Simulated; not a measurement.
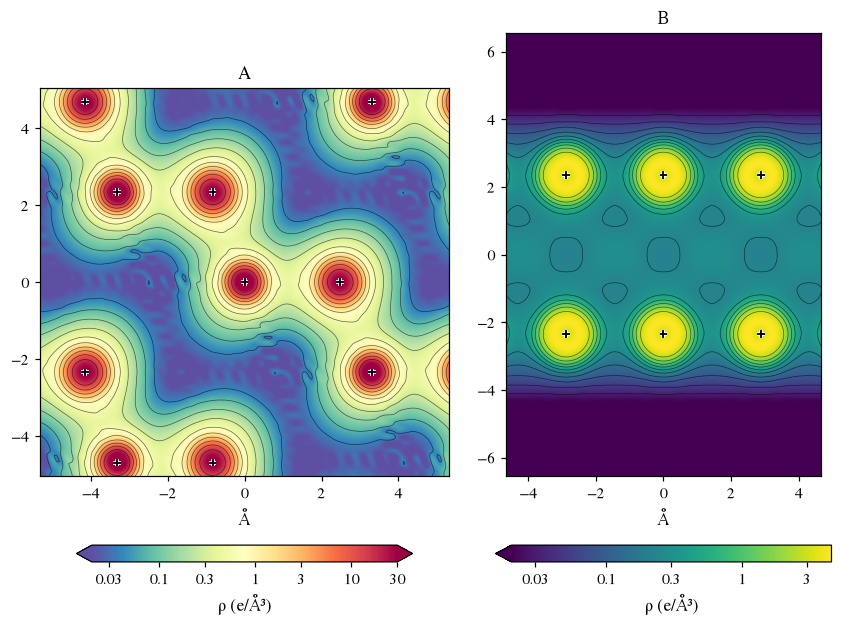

The valence electron density of 2 systems, each on a plane through atoms (crosses mark nuclei in the plane).

All numbers below come from DFT PBE, scalar-relativistic, plane waves, PAW.

System 1: GaAs, the (100) plane of the calculation cell. Space group F-43m.

System 2: Ta (slab), the (010) plane of the calculation cell, a cut from vacuum to vacuum. Not relaxed (largest force component 0.5 eV/Å); computed without spin polarisation.

Match each panel to its system.

Answer. Panel A is system 1, GaAs: the plane holds Ga and As. Ga–As (2.49 Å): the density is about 0.49 e/Å³ at the midpoint, with its minimum of 0.42 e/Å³ about 1.1 Å from Ga. Panel B is system 2, Ta: the plane holds Ta. Ta–Ta (2.87 Å): ρ at the midpoint is about 0.32 e/Å³.

Of two timed runs behind this (PBE single point; inputs of 3 to 32 atoms), the shorter took 5.7 s of wall time and the longer 40 s, on 1 to 8 threads of AMD EPYC 9R45 (Zen 5) or Arm Neoverse N1. The hosts were shared, so the times are rough. The program was a development build.
